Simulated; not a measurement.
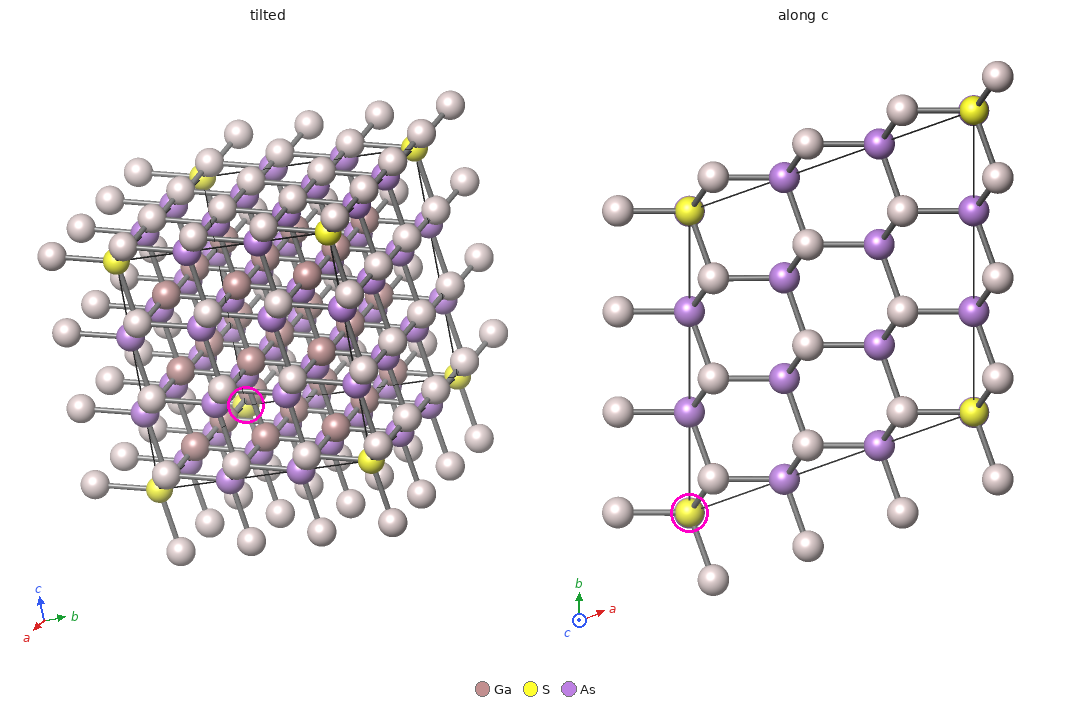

The figure gives a ball-and-stick picture of the atoms, viewed slightly off an axis and along the c axis. The wireframe shows the simulation cell. Neighbours across the faces are drawn wherever a bond reaches them, in fainter colours.

The cell measures a = 11.89 Å, b = 11.89 Å, c = 11.89 Å, α = 60.00°, β = 60.00°, γ = 60.00°.

Pairs joined by sticks: As–Ga up to 3.05 Å, Ga–S up to 2.95 Å (cut-off distances).

The composition is Ga27As26S.

Q: How is As coordinated?

A: Each As has four Ga in a tetrahedral arrangement at about 2.4 Å.

Q: Does the bonding give isolated units, chains, sheets or a framework?

A: The bonds build a three-dimensional framework.

The model was built from a structure listed in the Materials Project, repeated into a supercell with a point defect put in. The atoms were relaxed in a fixed cell with DFT LDA, scalar-relativistic, plane waves, PAW.

Cost: the LDA relaxation behind this (54 atoms in its input) took 18 min of wall time on 8 threads of Intel Xeon at 2.5 GHz (Skylake/Cascade Lake), with a peak memory of 15 GiB. The host was shared, and the program was a development build.
